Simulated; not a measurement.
Structure data:

```
Li O
1.0
     4.61400    0.00000    0.00000
     0.00000    4.61400    0.00000
     0.00000    0.00000    4.61400
Li O
8 4
Direct
  0.25000 0.75000 0.25000
  0.25000 0.25000 0.25000
  0.25000 0.25000 0.75000
  0.25000 0.75000 0.75000
  0.75000 0.75000 0.75000
  0.75000 0.25000 0.75000
  0.75000 0.25000 0.25000
  0.75000 0.75000 0.25000
  0.50000 0.00000 0.50000
  0.50000 0.50000 0.00000
  0.00000 0.00000 0.00000
  0.00000 0.50000 0.50000
```

Question: Give a crystallographic description of this input.

Answer: Formula: Li2O. It is face-centred cubic, space group Fm-3m (No. 225). Its structure type: antifluorite. With Z = 4, the cell contains 8 Li, 4 O. About every Li there are four O in a tetrahedral arrangement at 2.00 Å. O bonds to eight Li in a cubic arrangement at 2.00 Å. The bonds build a three-dimensional framework.

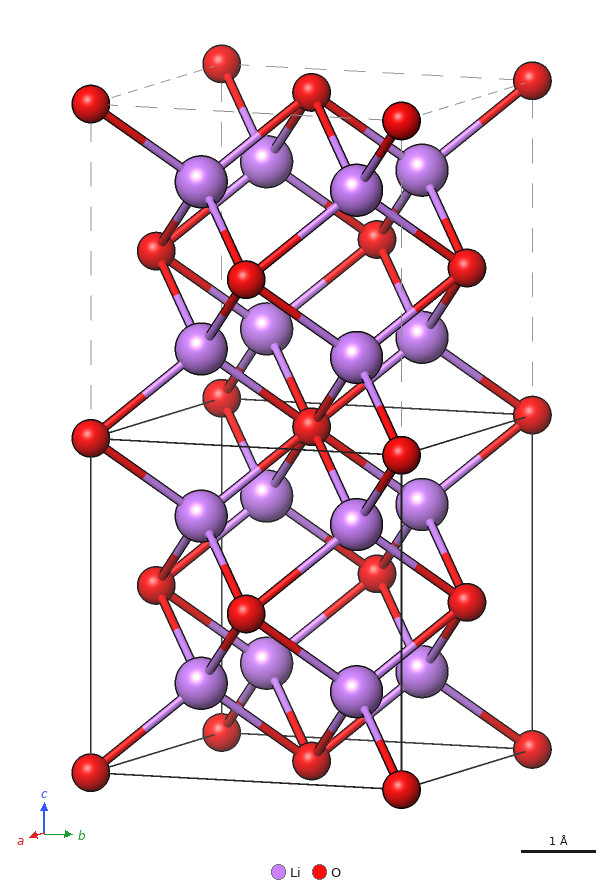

We look at a ball-and-stick model of the crystal slightly off an axis. The drawing covers 1×1×2 cells, and the solid lines enclose one conventional unit cell. Colours: lithium purple, oxygen red.

Starting structure: a structure as deposited in the Crystallography Open Database. Earlier steps of the study may have refined or changed the cell and positions. The program was used for an electronic-structure calculation on it.

The run behind this (3 atoms in its input) needed 3.7 s of wall time on 2 threads (processor not recorded). The program was a development build.
